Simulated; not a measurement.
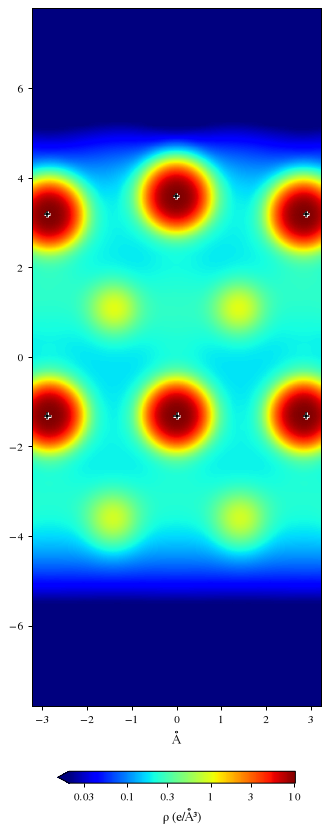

The valence pseudo-density on a plane through atoms (crosses mark nuclei in the plane).

All numbers below come from an electronic-structure code, DFT PBE+D3(BJ), scalar-relativistic, plane waves, PAW.

Candidates:
A. WS₂, a = 3.16 Å, b = 3.16 Å, c = 16.94 Å, α = 90.00°, β = 90.00°, γ = 120.00°. Space group P-6m2; a cell that goes back to a database of computed crystals (as listed there, or changed since), not necessarily the ambient phase.
B. Ti₁₆H₃CF (slab), a = 5.77 Å, b = 5.77 Å, c = 26.61 Å, α = 90.00°, β = 90.00°, γ = 120.00°. Relaxed with some atoms or directions held in place (force components of up to 0.6 eV/Å remain); computed without spin polarisation.
C. Ti (slab), a = 5.77 Å, b = 5.77 Å, c = 26.55 Å, α = 90.00°, β = 90.00°, γ = 120.00°. Not relaxed (largest force 0.7 eV/Å); computed without spin polarisation.

Which candidate gave the map?

Answer. Candidate C: Ti on the (100) plane of the calculation cell, a cut from vacuum to vacuum, which holds Ti. Ti–Ti (2.89 Å): ρ at the midpoint is about 0.2 e/Å³.

Cost: 3 timed runs behind this (inputs of 3 to 21 atoms) needed 11 s to 27 min of wall time each, on 4 threads of Arm Neoverse V1 or Intel Xeon 6975P-C (Granite Rapids). The hosts were shared, and the program was a development build.
